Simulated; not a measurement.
Ru: geometry relaxation (part 1 of 3)

System: Ru (slab, 12 atoms in the cell).
Method: DFT PBE, scalar-relativistic, plane waves, PAW, no spin polarisation.

The structure derives from an entry of the Crystallography Open Database. The input holds or restrains some coordinates. Figures and captions count atoms from 1; the log counts them from 0 in places.

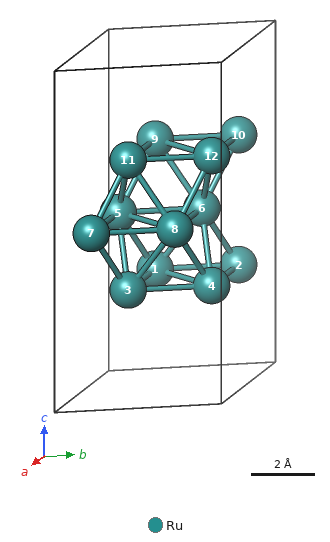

*The starting structure (ball-and-stick view of the cell of the calculation, with the vacuum cut short, seen slightly off an axis; atoms are numbered from 1 in the order of the input). An atom can appear more than once, as a periodic image.*

Near neighbours in the periodic cell (some may lie outside the picture): Ru has 9 Ru at 2.66 to 2.72 Å; Ru has 12 Ru at 2.66 to 2.72 Å.

## Input file
```yaml
crystal:
  lattice:
    - [5.4400501827, 0.0, 0.0]
    - [-2.7200250913, 4.711221656, 0.0]
    - [0.0, 0.0, 21.2967694965]
  atoms:
    - { symbol: Ru, position: [0.1666666667, 0.3333333333, 0.3991215664] }
    - { symbol: Ru, position: [0.1666666667, 0.8333333333, 0.3991215664] }
    - { symbol: Ru, position: [0.6666666667, 0.3333333333, 0.3991215664] }
    - { symbol: Ru, position: [0.6666666667, 0.8333333333, 0.3991215664] }
    - { symbol: Ru, position: [0.3333333333, 0.1666666667, 0.5] }
    - { symbol: Ru, position: [0.3333333333, 0.6666666667, 0.5] }
    - { symbol: Ru, position: [0.8333333333, 0.1666666667, 0.5] }
    - { symbol: Ru, position: [0.8333333333, 0.6666666667, 0.5] }
    - { symbol: Ru, position: [0.1666666667, 0.3333333333, 0.6008784336] }
    - { symbol: Ru, position: [0.1666666667, 0.8333333333, 0.6008784336] }
    - { symbol: Ru, position: [0.6666666667, 0.3333333333, 0.6008784336] }
    - { symbol: Ru, position: [0.6666666667, 0.8333333333, 0.6008784336] }
basis:
  ecutwfc: 420
kpoints:
  mp_grid: { grid: [6, 6, 1] }
hamiltonian:
  xc: pbe
scf:
  occupations: { method: gaussian, width: 0.1 }
output:
  forces: true
  eigenvalues: true
  write_density: true
  write_potential: true
  elf: true
  volumetric_format: npy
relax:
  adjacent_minimum: "off"
  f_tol: 0.03
  max_steps: 70
  constraints: [{ sites: [0, 1, 2, 3] }]
efield:
  axis: 3
  dipole_correction: true
```

Machine: 4 threads of Intel Xeon @ 2.50GHz (Skylake/Cascade Lake), 64 GiB of memory available, shared host.

Launch command:
```bash
dft run input.yaml --threads 4 --pin off --max-ram 10240MiB --backend cpu --events-out ev --progress --plain --runs-dir out
```

## Log
```
Engine: dft, x86_64-unknown-linux-gnu
Pseudopotentials: kind: paw
Pseudopotential: Ru, paw, valence charge 16, recommended cutoff 420 eV (normal), Ru.paw
Functional definition: PBE
  parameter kappa = 0.804
  parameter beta = 0.06672455060314922
  exchange = pbe_x(kappa = kappa, mu = beta*pi^2/3)
  correlation = pbe_c(beta = beta)
Crystal: 12 atoms, lattice volume = 545.821 Å³
Basis set: ecut = 420 eV, 10613 PW (Γ), exchange–correlation on 80×80×288 points (8 copies of the dense FFT grid, shifted against one another)
Bands: 116, of which v1, the nominal top of the filled ones, is band 96 counted from 1 (95 counted from 0)
Symmetry: 24 space group operations
k-points: 7 of 36 (time reversal used)
Non-local potential: Ru, projectors of the file, l = 0: 3, l = 1: 2, l = 2: 2, l = 3: 1
PAW form: soft (Blöchl's): semilocal exchange-correlation on the pseudo side does not see the compensation charge
PAW one-centre angular grid: Ru, 590 points (default); XC on 64 Gauss nodes
Initial density: superposition of atomic densities (neutral atoms: chi_scale 0, normalization atom), corrected by the library's trained network
Initial wavefunctions: pseudopotential atomic-orbital guess
Functional: x = pbe(κ = 0.804, μ = 0.2195149727645171), c = pbe(β = 0.06672455060314922)
SCF iter   1: F=—  HF=-70535.971154 eV  |F-HF|=—  |Δ(HF+E_count)|=         —  Δρ=7.85e-3  dr2=5.75e-1  ethr=1.77e-3  p=0.000 e·Å  D=8.93e-14 V/Å  ΔV_dip=-0.00 eV  dr2_dipole=1.05e-6  V_vac-E_F(+/−)=4.67/4.67 eV  ⟨swp⟩=8.1  Hψ=3460  notcnv=0
efield: sawtooth ramp at fractional position 0.9500 (placed from the atoms, in the widest stretch of the axis that holds none; the zero of the levels goes with the place), width 0.1000; the density the first Hamiltonian is built on has a dipole p = 0.000 e·Å; the dipole correction subtracts the counter field D = 8.93e-14 V/Å, which shifts the + side's vacuum level by -0.00 eV against the − side's; the planar-averaged density in the ramp window peaks in size at 9.4e-6 e/Å³
preconditioner: auto → LDOS  [insulator: Δε(μ)=0.106 eV  Ē_g=4.097 eV  σ=0.100 eV  W_gap=0.53  n_scr=92 (ndim 8)  ℏωp=15.6 eV  f_vac=0.618  D(μ)=7.35/eV (n_scr^D=40)  ε∞_Penn≈15.4  β→1.0]
SCF iter   2: F=—  HF=-70536.019373 eV  |F-HF|=—  |Δ(HF+E_count)|=   4.82e-2  Δρ=8.72e-3  dr2=1.06e0  ethr=3.00e-4  p=-0.000 e·Å  D=-1.66e-5 V/Å  ΔV_dip=0.00 eV  dr2_dipole=1.17e-5  V_vac-E_F(+/−)=4.84/4.84 eV  ⟨swp⟩=2.0  Hψ=1372  notcnv=0  defer=34
SCF iter   3: F=—  HF=-70535.955927 eV  |F-HF|=—  |Δ(HF+E_count)|=   6.34e-2  Δρ=1.73e-3  dr2=3.35e-2  ethr=3.00e-4  p=-0.000 e·Å  D=-8.23e-6 V/Å  ΔV_dip=0.00 eV  dr2_dipole=8.21e-7  V_vac-E_F(+/−)=4.87/4.87 eV  ⟨swp⟩=2.1  Hψ=1100  notcnv=0  defer=34
SCF iter   4: F=—  HF=-70535.955189 eV  |F-HF|=—  |Δ(HF+E_count)|=   7.37e-4  Δρ=3.77e-4  dr2=3.77e-3  ethr=1.75e-5  p=-0.000 e·Å  D=-1.59e-6 V/Å  ΔV_dip=0.00 eV  dr2_dipole=1.30e-6  V_vac-E_F(+/−)=4.91/4.91 eV  ⟨swp⟩=2.0  Hψ=1098  notcnv=0  defer=21
SCF iter   5: F=—  HF=-70535.955942 eV  |F-HF|=—  |Δ(HF+E_count)|=   7.53e-4  Δρ=1.56e-4  dr2=3.21e-4  ethr=1.96e-6  p=-0.000 e·Å  D=-4.52e-6 V/Å  ΔV_dip=0.00 eV  dr2_dipole=4.46e-6  V_vac-E_F(+/−)=4.95/4.95 eV  ⟨swp⟩=2.0  Hψ=1041  notcnv=0  defer=12
SCF iter   6: F=—  HF=-70535.955970 eV  |F-HF|=—  |Δ(HF+E_count)|=   2.79e-5  Δρ=7.48e-5  dr2=1.45e-4  ethr=1.67e-7  p=0.000 e·Å  D=5.17e-6 V/Å  ΔV_dip=-0.00 eV  dr2_dipole=2.41e-5  V_vac-E_F(+/−)=4.97/4.97 eV  ⟨swp⟩=2.0  Hψ=1139  notcnv=0  defer=12
SCF iter   7: F=—  HF=-70535.955966 eV  |F-HF|=—  |Δ(HF+E_count)|=   4.06e-6  Δρ=5.61e-5  dr2=1.15e-4  ethr=7.54e-8  p=-0.000 e·Å  D=-7.06e-6 V/Å  ΔV_dip=0.00 eV  dr2_dipole=2.78e-5  V_vac-E_F(+/−)=4.97/4.97 eV  ⟨swp⟩=2.0  Hψ=972  notcnv=0  defer=12
SCF iter   8: F=-70535.955961 eV  HF=-70535.955965 eV  |F-HF|=3.91e-6  |Δ(HF+E_count)|=   7.67e-7  Δρ=1.71e-5  dr2=5.62e-6  ethr=1.17e-8  p=-0.000 e·Å  D=-1.78e-6 V/Å  ΔV_dip=0.00 eV  dr2_dipole=6.12e-7  V_vac-E_F(+/−)=4.98/4.98 eV  ⟨swp⟩=18.9  Hψ=7795  notcnv=0
SCF 1 converged in 8 iterations: F = -70535.955961 eV  dr2 = 5.62e-6
  greatest PAW one-centre occupation: 0.998 electrons in one spin orbital (limit 2), on the Ru atom at site 11 (counted from 0), in its partial waves of l = 0
relax step   1: F+E_penalty+E_count = -70535.95596120 eV  Δ(F+E_penalty+E_count) = +0.000e0 eV  max|allowed force component| = 9.301e-1 eV/Å  Δτ_max = 0.0000 Å  (8 SCF iters, dr2 threshold 2.25e-5 eV, accepted)
Initial density: handed on by an earlier stage of this run
Initial wavefunctions: those handed on with the density
SCF iter   1: F=—  HF=-70536.482865 eV  |F-HF|=—  |Δ(HF+E_count)|=         —  Δρ=1.67e-2  dr2=7.20e0  ethr=3.10e-3  p=-0.000 e·Å  D=-2.22e-6 V/Å  ΔV_dip=0.00 eV  dr2_dipole=1.69e0  V_vac-E_F(+/−)=4.90/4.90 eV  ⟨swp⟩=4.3  Hψ=1792  notcnv=0  defer=34
efield: sawtooth ramp at fractional position 0.9500 (handed on by an earlier solve), width 0.1000; the density the first Hamiltonian is built on has a dipole p = -0.000 e·Å; the dipole correction subtracts the counter field D = -2.22e-6 V/Å, which shifts the + side's vacuum level by +0.00 eV against the − side's; the planar-averaged density in the ramp window peaks in size at 2.3e-6 e/Å³
preconditioner: auto → LDOS  [metal: Δε(μ)=0.081 eV  Ē_g=4.342 eV  σ=0.100 eV  W_gap=0.39  n_scr=92 (ndim 8)  ℏωp=15.6 eV  f_vac=0.627  D(μ)=8.70/eV (n_scr^D=52)  β→1.0]
SCF iter   2: F=—  HF=-70536.586146 eV  |F-HF|=—  |Δ(HF+E_count)|=   1.03e-1  Δρ=2.14e-2  dr2=1.07e1  ethr=3.10e-3  p=-0.009 e·Å  D=-2.84e-3 V/Å  ΔV_dip=0.06 eV  dr2_dipole=2.19e0  V_vac-E_F(+/−)=5.04/4.98 eV  ⟨swp⟩=2.1  Hψ=1229  notcnv=0  defer=48
SCF iter   3: F=—  HF=-70536.227153 eV  |F-HF|=—  |Δ(HF+E_count)|=   3.59e-1  Δρ=1.99e-3  dr2=1.99e-2  ethr=3.10e-3  p=0.004 e·Å  D=1.21e-3 V/Å  ΔV_dip=-0.03 eV  dr2_dipole=7.47e-4  V_vac-E_F(+/−)=4.92/4.95 eV  ⟨swp⟩=2.1  Hψ=1084  notcnv=0  defer=42
SCF iter   4: F=—  HF=-70536.217302 eV  |F-HF|=—  |Δ(HF+E_count)|=   9.85e-3  Δρ=9.95e-4  dr2=1.83e-2  ethr=1.04e-5  p=0.001 e·Å  D=1.71e-4 V/Å  ΔV_dip=-0.00 eV  dr2_dipole=1.50e-3  V_vac-E_F(+/−)=4.94/4.94 eV  ⟨swp⟩=3.1  Hψ=1881  notcnv=0  defer=39
SCF iter   5: F=—  HF=-70536.216938 eV  |F-HF|=—  |Δ(HF+E_count)|=   3.64e-4  Δρ=5.69e-4  dr2=2.45e-3  ethr=9.52e-6  p=0.002 e·Å  D=5.43e-4 V/Å  ΔV_dip=-0.01 eV  dr2_dipole=5.22e-5  V_vac-E_F(+/−)=4.93/4.94 eV  ⟨swp⟩=2.1  Hψ=1065  notcnv=0  defer=39
SCF iter   6: F=—  HF=-70536.216746 eV  |F-HF|=—  |Δ(HF+E_count)|=   1.92e-4  Δρ=1.60e-4  dr2=3.06e-4  ethr=1.28e-6  p=0.002 e·Å  D=6.92e-4 V/Å  ΔV_dip=-0.01 eV  dr2_dipole=3.07e-6  V_vac-E_F(+/−)=4.93/4.94 eV  ⟨swp⟩=2.0  Hψ=1106  notcnv=0  defer=39
SCF iter   7: F=—  HF=-70536.216776 eV  |F-HF|=—  |Δ(HF+E_count)|=   2.92e-5  Δρ=4.56e-5  dr2=5.53e-5  ethr=2.82e-8  p=0.003 e·Å  D=8.69e-4 V/Å  ΔV_dip=-0.02 eV  dr2_dipole=8.62e-6  V_vac-E_F(+/−)=4.92/4.94 eV  ⟨swp⟩=20.9  Hψ=9138  notcnv=0
SCF iter   8: F=-70536.216775 eV  HF=-70536.216778 eV  |F-HF|=2.63e-6  |Δ(HF+E_count)|=   2.29e-6  Δρ=1.84e-5  dr2=4.69e-6  ethr=2.82e-8  p=0.003 e·Å  D=9.26e-4 V/Å  ΔV_dip=-0.02 eV  dr2_dipole=1.07e-6  V_vac-E_F(+/−)=4.92/4.94 eV  ⟨swp⟩=15.0  Hψ=8292  notcnv=0
SCF 2 converged in 8 iterations: F = -70536.216775 eV  dr2 = 4.69e-6
  Residual-converged pass: ⟨swp⟩=1.0  Hψ=840  notcnv=0  max |occ|·‖R‖ = 7.0e-9 eV (tolerance 1.0e-8 eV)  dr2=4.69e-6  dr2_onsite=5.27e-8  max |Δocc| = 4.0e-10
relax step   2: F+E_penalty+E_count = -70536.21677519 eV  Δ(F+E_penalty+E_count) = -2.608e-1 eV  max|allowed force component| = 4.526e-1 eV/Å  Δτ_max = 0.1962 Å  (8 SCF iters, dr2 threshold 5.41e-5 eV, accepted)
SCF iter   1: F=—  HF=-70536.258567 eV  |F-HF|=—  |Δ(HF+E_count)|=         —  Δρ=3.31e-3  dr2=2.76e-1  ethr=1.59e-3  p=0.003 e·Å  D=9.26e-4 V/Å  ΔV_dip=-0.02 eV  dr2_dipole=6.20e-2  V_vac-E_F(+/−)=4.93/4.95 eV  ⟨swp⟩=2.0  Hψ=1157  notcnv=0  defer=32
efield: sawtooth ramp at fractional position 0.9500 (handed on by an earlier solve), width 0.1000; the density the first Hamiltonian is built on has a dipole p = 0.003 e·Å; the dipole correction subtracts the counter field D = 9.26e-4 V/Å, which shifts the + side's vacuum level by -0.02 eV against the − side's; the planar-averaged density in the ramp window peaks in size at 2.0e-6 e/Å³
preconditioner: auto → LDOS  [metal: Δε(μ)=0.094 eV  Ē_g=4.275 eV  σ=0.100 eV  W_gap=0.45  n_scr=92 (ndim 8)  ℏωp=15.6 eV  f_vac=0.625  D(μ)=9.38/eV (n_scr^D=52)  β→1.0]
SCF iter   2: F=—  HF=-70536.259250 eV  |F-HF|=—  |Δ(HF+E_count)|=   6.83e-4  Δρ=3.69e-3  dr2=2.92e-1  ethr=1.44e-4  p=0.005 e·Å  D=1.54e-3 V/Å  ΔV_dip=-0.03 eV  dr2_dipole=5.52e-2  V_vac-E_F(+/−)=4.91/4.95 eV  ⟨swp⟩=2.0  Hψ=1048  notcnv=0  defer=35
SCF iter   3: F=—  HF=-70536.251630 eV  |F-HF|=—  |Δ(HF+E_count)|=   7.62e-3  Δρ=1.45e-3  dr2=4.66e-2  ethr=1.44e-4  p=0.001 e·Å  D=3.84e-4 V/Å  ΔV_dip=-0.01 eV  dr2_dipole=9.42e-3  V_vac-E_F(+/−)=4.93/4.94 eV  ⟨swp⟩=2.0  Hψ=939  notcnv=0  defer=35
SCF iter   4: F=—  HF=-70536.249784 eV  |F-HF|=—  |Δ(HF+E_count)|=   1.85e-3  Δρ=2.67e-4  dr2=1.12e-3  ethr=2.43e-5  p=0.002 e·Å  D=6.74e-4 V/Å  ΔV_dip=-0.01 eV  dr2_dipole=1.87e-4  V_vac-E_F(+/−)=4.93/4.94 eV  ⟨swp⟩=2.0  Hψ=1059  notcnv=0  defer=35
SCF iter   5: F=—  HF=-70536.250521 eV  |F-HF|=—  |Δ(HF+E_count)|=   7.37e-4  Δρ=8.61e-5  dr2=2.61e-4  ethr=5.85e-7  p=0.002 e·Å  D=5.27e-4 V/Å  ΔV_dip=-0.01 eV  dr2_dipole=7.27e-5  V_vac-E_F(+/−)=4.93/4.94 eV  ⟨swp⟩=2.0  Hψ=1148  notcnv=0  defer=32
SCF iter   6: F=-70536.250524 eV  HF=-70536.250533 eV  |F-HF|=9.09e-6  |Δ(HF+E_count)|=   1.26e-5  Δρ=2.56e-5  dr2=9.57e-6  ethr=6.67e-9  p=0.001 e·Å  D=4.45e-4 V/Å  ΔV_dip=-0.01 eV  dr2_dipole=3.57e-6  V_vac-E_F(+/−)=4.93/4.94 eV  ⟨swp⟩=20.0  Hψ=8695  notcnv=0
SCF 3 converged in 6 iterations: F = -70536.250524 eV  dr2 = 9.57e-6
relax step   3: F+E_penalty+E_count = -70536.25052427 eV  Δ(F+E_penalty+E_count) = -3.375e-2 eV  max|allowed force component| = 6.738e-2 eV/Å  Δτ_max = 0.0424 Å  (6 SCF iters, dr2 threshold 1.28e-5 eV, accepted)
SCF iter   1: F=—  HF=-70536.250158 eV  |F-HF|=—  |Δ(HF+E_count)|=         —  Δρ=1.83e-4  dr2=7.72e-4  ethr=6.90e-6  p=0.001 e·Å  D=4.45e-4 V/Å  ΔV_dip=-0.01 eV  dr2_dipole=2.68e-4  V_vac-E_F(+/−)=4.93/4.94 eV  ⟨swp⟩=2.0  Hψ=1112  notcnv=0  defer=3
efield: sawtooth ramp at fractional position 0.9500 (handed on by an earlier solve), width 0.1000; the density the first Hamiltonian is built on has a dipole p = 0.001 e·Å; the dipole correction subtracts the counter field D = 4.45e-4 V/Å, which shifts the + side's vacuum level by -0.01 eV against the − side's; the planar-averaged density in the ramp window peaks in size at 2.3e-6 e/Å³
preconditioner: auto → LDOS  [metal: Δε(μ)=0.093 eV  Ē_g=4.272 eV  σ=0.100 eV  W_gap=0.43  n_scr=92 (ndim 8)  ℏωp=15.6 eV  f_vac=0.625  D(μ)=9.02/eV (n_scr^D=52)  β→1.0]
SCF iter   2: F=—  HF=-70536.250108 eV  |F-HF|=—  |Δ(HF+E_count)|=   5.07e-5  Δρ=1.16e-4  dr2=2.67e-4  ethr=4.02e-7  p=0.001 e·Å  D=1.85e-4 V/Å  ΔV_dip=-0.00 eV  dr2_dipole=5.08e-5  V_vac-E_F(+/−)=4.94/4.94 eV  ⟨swp⟩=2.0  Hψ=1151  notcnv=0  defer=2
SCF iter   3: F=—  HF=-70536.250139 eV  |F-HF|=—  |Δ(HF+E_count)|=   3.13e-5  Δρ=5.90e-5  dr2=5.93e-5  ethr=1.39e-7  p=0.000 e·Å  D=1.60e-4 V/Å  ΔV_dip=-0.00 eV  dr2_dipole=1.49e-5  V_vac-E_F(+/−)=4.94/4.94 eV  ⟨swp⟩=2.0  Hψ=1068  notcnv=0  defer=2
SCF iter   4: F=—  HF=-70536.251033 eV  |F-HF|=—  |Δ(HF+E_count)|=   8.94e-4  Δρ=1.05e-5  dr2=7.13e-6  ethr=3.09e-8  p=0.000 e·Å  D=1.11e-4 V/Å  ΔV_dip=-0.00 eV  dr2_dipole=2.96e-6  V_vac-E_F(+/−)=4.94/4.94 eV  ⟨swp⟩=2.0  Hψ=1032  notcnv=0  defer=2
SCF iter   5: F=—  HF=-70536.251033 eV  |F-HF|=—  |Δ(HF+E_count)|=   1.49e-7  Δρ=5.31e-6  dr2=5.93e-7  ethr=3.71e-9  p=0.000 e·Å  D=7.14e-5 V/Å  ΔV_dip=-0.00 eV  dr2_dipole=3.45e-8  V_vac-E_F(+/−)=4.94/4.94 eV  ⟨swp⟩=2.0  Hψ=1112  notcnv=0  defer=2
SCF iter   6: F=—  HF=-70536.251033 eV  |F-HF|=—  |Δ(HF+E_count)|=   4.66e-8  Δρ=4.45e-6  dr2=5.44e-7  ethr=5.21e-11  p=0.000 e·Å  D=3.74e-5 V/Å  ΔV_dip=-0.00 eV  dr2_dipole=2.02e-7  V_vac-E_F(+/−)=4.94/4.94 eV  ⟨swp⟩=17.0  Hψ=6794  notcnv=0
SCF iter   7: F=-70536.251033 eV  HF=-70536.251033 eV  |F-HF|=1.47e-8  |Δ(HF+E_count)|=   2.50e-8  Δρ=9.74e-7  dr2=1.77e-8  ethr=5.21e-11  p=0.000 e·Å  D=1.97e-5 V/Å  ΔV_dip=-0.00 eV  dr2_dipole=7.78e-9  V_vac-E_F(+/−)=4.94/4.94 eV  ⟨swp⟩=9.3  Hψ=5929  notcnv=0
SCF 4 converged in 7 iterations: F = -70536.251033 eV  dr2 = 1.77e-8
relax step   4: F+E_penalty+E_count = -70536.25103288 eV  Δ(F+E_penalty+E_count) = -5.086e-4 eV  max|allowed force component| = 6.608e-4 eV/Å  Δτ_max = 0.0024 Å  (7 SCF iters, accepted)
```

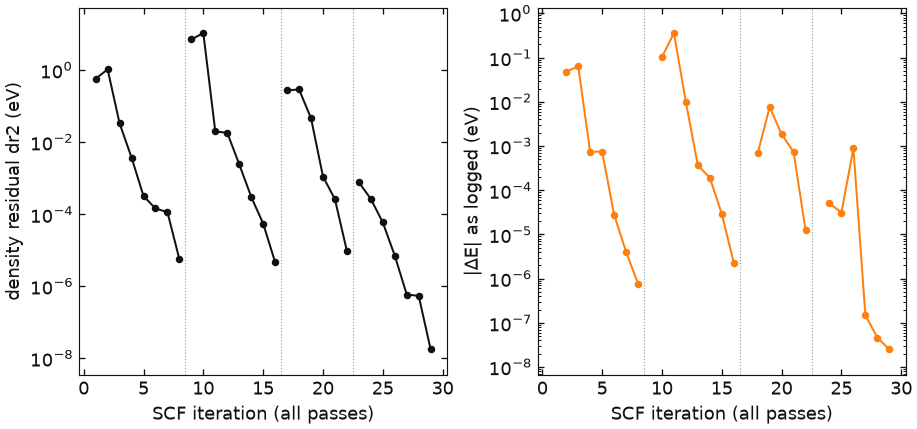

*Convergence of the self-consistent field: density residual dr2 and size of the energy change against the SCF iteration. The dotted lines part the SCF passes of the relaxation: geometry steps, rejected trials and re-solves on a re-selected basis.*

The passes take 8, 8, 6 and 7 iterations.

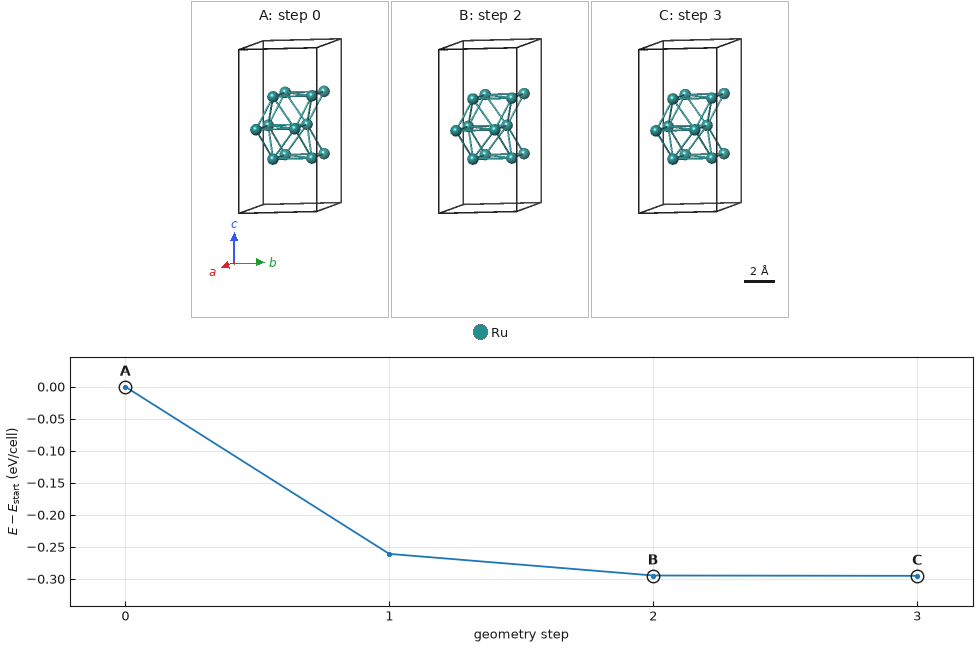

*Frames of the restrained relaxation (ball-and-stick view of the cell of the calculation, with the vacuum cut short, seen slightly off an axis) above the curves, on which the letters mark them (the first geometry is step 0 here and step 1 in the log).*

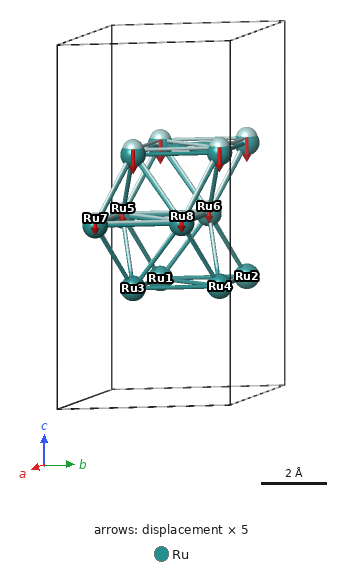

*Start (faint) and end (solid) with the displacements as red arrows, magnified 5 times (ball-and-stick view of the cell of the calculation, with the vacuum cut short, seen slightly off an axis).*

The energy falls by 0.295 eV per cell of the calculation in 3 geometry steps. The largest force component goes from 0.93 to 0.00066 eV/Å. The largest moves, 0.15 Å, are those of Ru9, Ru10, Ru11 and Ru12. The lattice vectors keep their values. Among the contacts that change: Ru1–Ru5 2.661 → 2.600 Å. (Atoms are counted from 1 in the order of the input.)
